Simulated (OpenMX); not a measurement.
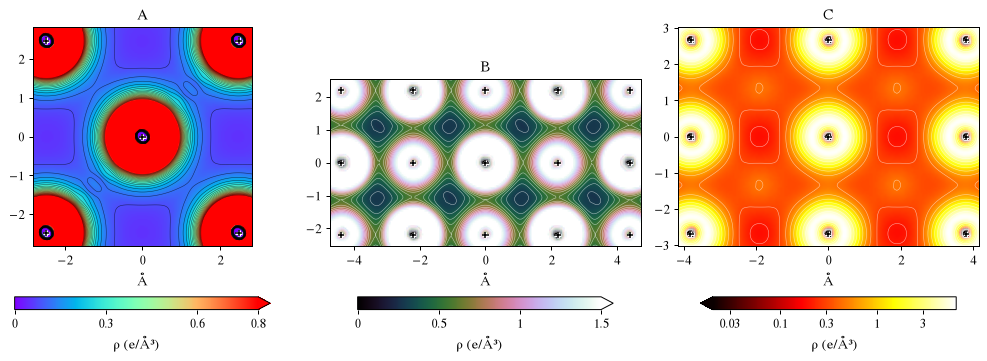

The valence electron density of 3 systems, each on a plane through atoms (crosses mark nuclei in the plane).

Level of theory: Kohn-Sham DFT of a periodic cell, PBE, OpenMX 2013 PBE set in OpenMX 3.8.5.

System 1: Ir, the (100) plane of the standardised cell. Space group P-1; changed on purpose from its base cell (cell strained at random at fixed volume); computed pressure about 15 GPa in this cell.

```xyz
2
Lattice="-0.0103 0.0535 3.8243 3.8071 -0.0077 -0.0103 0.0013 1.9048 -1.8854" Properties=species:S:1:pos:R:3 pbc="T T T"
Ir    1.9042    0.9485   -0.9479
Ir   -0.0045    0.9792    0.9695
```

System 2: WC, the (001) plane of the conventional cell. Space group Fm-3m; a cell that goes back to a database of computed crystals (as listed there, or changed since), not necessarily the ambient phase.

```cif
data_structure
_symmetry_space_group_name_H-M 'P 1'
_symmetry_Int_Tables_number 1
_cell_length_a 4.3854
_cell_length_b 4.3854
_cell_length_c 4.3854
_cell_angle_alpha 90.000
_cell_angle_beta 90.000
_cell_angle_gamma 90.000
_cell_volume 84.34
loop_
_atom_site_label
_atom_site_type_symbol
_atom_site_fract_x
_atom_site_fract_y
_atom_site_fract_z
_atom_site_occupancy
W1 W 0.00000 0.00000 0.00000 1
W2 W 0.00000 0.50000 0.50000 1
W3 W 0.50000 0.50000 0.00000 1
W4 W 0.50000 0.00000 0.50000 1
C1 C 0.00000 0.50000 0.00000 1
C2 C 0.00000 0.00000 0.50000 1
C3 C 0.50000 0.00000 0.00000 1
C4 C 0.50000 0.50000 0.50000 1
```

System 3: Pb, the (010) plane of the conventional cell. Space group Fm-3m; computed pressure about 3 GPa in this cell.

Q: Which map belongs to which system?

A: Panel A is system 3, Pb: the plane holds Pb. Pb–Pb (3.50 Å): the density is about 0.14 e/Å³ at the midpoint. Panel B is system 2, WC: the plane holds W and C. W–C (2.19 Å): the density is about 0.61 e/Å³ at the midpoint. Panel C is system 1, Ir: the plane holds Ir. Ir–Ir (2.68 Å): ρ is about 0.47 e/Å³ halfway.

Wall-clock times: PBE band structure, 3.1 min; PBE single point (2 runs), 3.7 to 4.2 min each. They ran on one thread of AMD EPYC 7R43 (Zen 3) or Intel Xeon Platinum 8259CL (Skylake/Cascade Lake). Launch command of the longest: `openmx Ir.dat -nt 1 > Ir.std`. This isn't a like-for-like benchmark. The hosts were shared with other jobs.
